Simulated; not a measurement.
Take the following structure.

```xyz
4
Lattice="3.7957 0.0000 0.0000 0.0000 3.9372 0.0000 0.0000 0.0000 5.3547" Properties=species:S:1:pos:R:3 pbc="T T T"
Ba    1.8979    1.9686    2.6773
Sr    0.0000    0.0000    0.0000
O     1.8979    1.9686    0.0000
O     0.0000    0.0000    2.6773
```

Q: Describe what this structure looks like.

A: Its composition is BaSrO₂. The structure has Pmmm (No. 47) symmetry and a primitive orthorhombic lattice. Counting shared atoms by their share gives 1 Ba, 1 Sr, 2 O, or 4 atoms. About every Ba there are six O in an octahedral arrangement at 2.68 to 2.73 Å. Each Sr atom is coordinated by six O in an octahedral arrangement at 2.68 to 2.73 Å. O takes two kinds of site: 1f with four Sr and two Ba in an octahedral arrangement (2.73 Å to Sr, 2.68 Å to Ba); 1c with four Ba and two Sr in an octahedral arrangement (2.73 Å to Ba, 2.68 Å to Sr). The bonds build a three-dimensional framework.

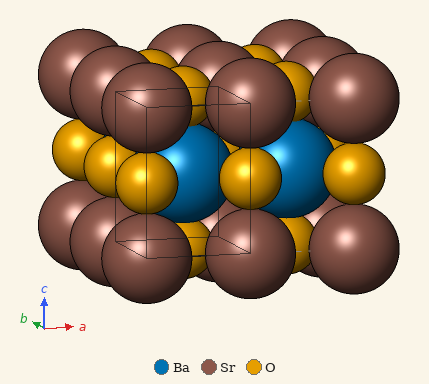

This space-filling model is shown slightly off an axis. The drawing covers 2×2×1 cells, and the solid lines enclose one conventional unit cell.

The cell started as a structure listed in the Materials Project. It was relaxed with DFT PBE, scalar-relativistic, plane waves, PAW under a constraint or pressure on the cell, so some stress remains.

Timing: the PBE cell relaxation behind this (4 atoms in its input) took 47 s of wall time on one thread of Arm Neoverse V1, with a peak memory of 0.44 GiB. The command was `dft run input.yaml --threads 1 --pin off --max-ram 2560MiB --backend cpu --events-out ev --progress --plain --runs-dir out`. The host was shared, so the time is rough. The program was a development build.
